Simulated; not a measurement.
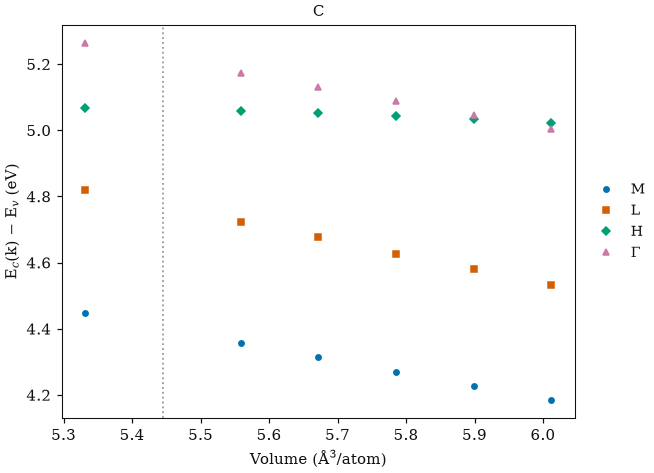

Lowest conduction level at each named k point, counted from the valence-band top at Γ. One run is left out (dotted line).

System: C, space group P6_3/mmc, 8 atoms in the cell. The cell is scaled at fixed shape and fractional positions. At 5.67 Å³/atom, a = 2.522 Å, c = 8.237 Å (hexagonal axes). PBEsol, all-electron LAPW, no spin polarisation, no spin-orbit coupling, 12×12×4 k mesh, Fermi-Dirac smearing of 0.05 eV.

```csv
volume,M (eV),L (eV),H (eV),Γ (eV),pressure (GPa)
5.33 Å³/atom,4.45,4.82,5.07,5.26,25.9
5.56 Å³/atom,4.36,4.72,5.06,5.17,4.8
5.67 Å³/atom,4.31,4.68,5.05,5.13,−4.3
5.79 Å³/atom,4.27,4.63,5.04,5.09,−12.6
5.90 Å³/atom,4.23,4.58,5.03,5.05,−20.2
6.01 Å³/atom,4.19,4.53,5.02,5.00,−27.0
```

Question: What does the missing run, at 5.45 Å³/atom, give?

Answer: Fits through the other points against the logarithm of the volume give 4.40 eV at M, 4.77 eV at L, 5.06 eV at H and 5.22 eV at Γ (straight lines). The run itself gives 4.40, 4.77, 5.06 and 5.22 eV, within 0.01 eV of the estimates.

Question: What are the deformation potentials dE/d ln V?

Answer: Straight lines against ln V have slopes of −2.2 eV at M, −2.4 eV at L, −0.4 eV at H and −2.2 eV at Γ.

The smallest gap over all k points computed is 4.42, 4.37, 4.33, 4.28, 4.23, 4.18 and 4.14 eV in turn; it lies up to 0.05 eV under the lowest value plotted. LDA, GGA and most meta-GGA functionals understate gaps. This is a hexagonal form of diamond, not graphite.

Run times: 7 timed runs behind this (PBEsol single point; inputs of 8 atoms) took 4.8 to 5.5 s of wall time each (median 5 s), on 4 threads of Intel Xeon 6975P-C (Granite Rapids). Launch command: `dft run input.yaml --threads 4 --pin off --max-ram 12288MiB --backend cpu --events-out ev --progress --plain --runs-dir out`. The hosts were shared with other jobs. The program was a development build.
